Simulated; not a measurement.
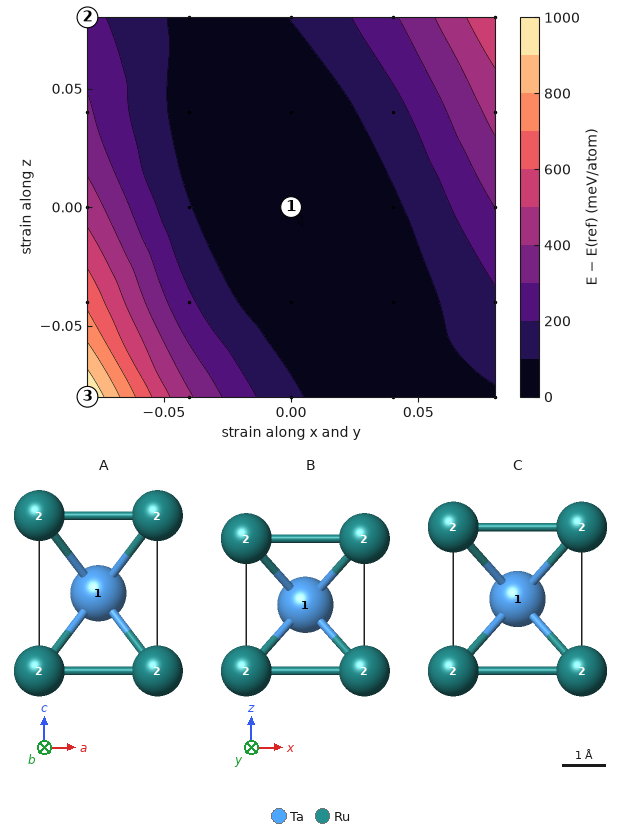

Energy scan for crystalline TaRu (P4/mmm), in which the cell is strained equally along x and y and separately along z, with the atoms kept at their fractional coordinates. x, y and z are the Cartesian axes of the input. The map is interpolated between the computed points (dots). The frames are shuffled; each belongs to one numbered point. Style: ball-and-stick. Shown: the cell of the calculation, along the b axis.

Theory: DFT PBEsol, scalar-relativistic, plane waves, PAW. Set-up: plane-wave cutoff 420 eV; k-point mesh 20 × 20 × 18; occupations gaussian; smearing width 0.15 eV; no spin polarisation. Energies (free energies at the smearing named) are counted from the relaxed crystal.

Which frame belongs to which numbered point?

Point 1 is frame C, at (0.000, 0.000) and 0 meV/atom; 2 is frame A, at (−0.080, 0.080) and 230 meV/atom; 3 is frame B, at (−0.080, −0.080) and 999 meV/atom. In pairs of (strain along x and y; strain along z): the lowest computed point lies at (0.000, 0.000) (0 meV/atom), the highest at (−0.080, −0.080) (999 meV/atom). The valley is tilted: raising the in-plane strain is made harder by raising the strain along z. Over the ranges scanned the energy rises more along the first axis, the in-plane strain. The pressure runs from −38.1 GPa at (0.080, 0.080) to 115.5 GPa at (−0.080, −0.080).

Cost: 25 of the runs behind this (PBEsol single point; inputs of 2 atoms) took 3.8 to 7.2 s of wall time each (median 4.9 s), on 2 threads of Intel Xeon 6975P-C (Granite Rapids). Launch command: `dft run input.yaml --threads 2 --pin off --max-ram 5120MiB --backend cpu --events-out ev --progress --plain --runs-dir out`. The hosts were shared, and the program was a development build.
